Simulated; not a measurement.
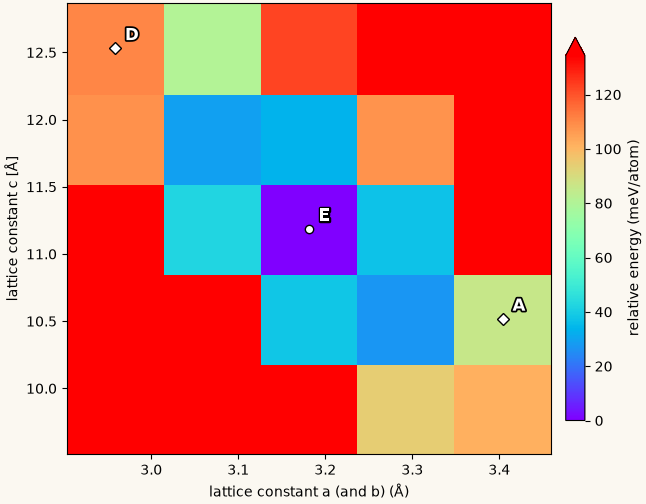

Hf₂Cu (I4/mmm, No. 139; 3 atoms in the cell). The energy is mapped over the lattice constants a and c of the conventional cell. The first coordinate is: lattice constant a (and b); the second: lattice constant c. Nothing is relaxed (fractional coordinates fixed). Grid: 5 × 5 points. Energies are in meV/atom, from the lowest grid point. The calculation used DFT PBE, scalar-relativistic, plane waves, PAW. Settings: cutoff 520 eV, k-mesh 18×18×18, cold smearing 0.2 eV, no spin polarisation.

Drawn: one coloured cell a grid point, one colour for all values above the top of the scale, lettered points.

### Rank the lettered points by energy, lowest first.

E (0 meV/atom), A (86 meV/atom), D (111 meV/atom).

Timing: the run behind this (3 atoms in its input) took 14 min of wall time on 2 threads of Arm Neoverse V2. The host was shared with other jobs. The program was a development build.
